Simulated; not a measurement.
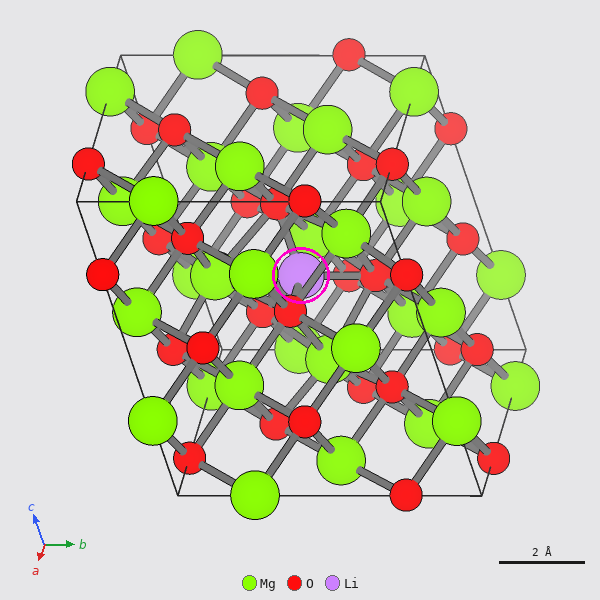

An orthographic ball-and-stick view of the structure, from a general direction. The wireframe shows the supercell. The host is MgO, in a cell of 32 sites, and the cell carries a charge of +1. A ring marks the defect's site.

Name the defect and give its surroundings.

Answer. An interstitial lithium atom. It is bonded to four O in a tetrahedral arrangement at about 1.8 Å.

The atoms were relaxed in the host's cell with DFT PBE, scalar-relativistic, plane waves, PAW.

Timing: the PBE relaxation behind this (33 atoms in its input) took 16 s of wall time on 8 threads of Arm Neoverse V2, with a peak memory of 1.2 GiB. The machine was shared, and the program was a development build.
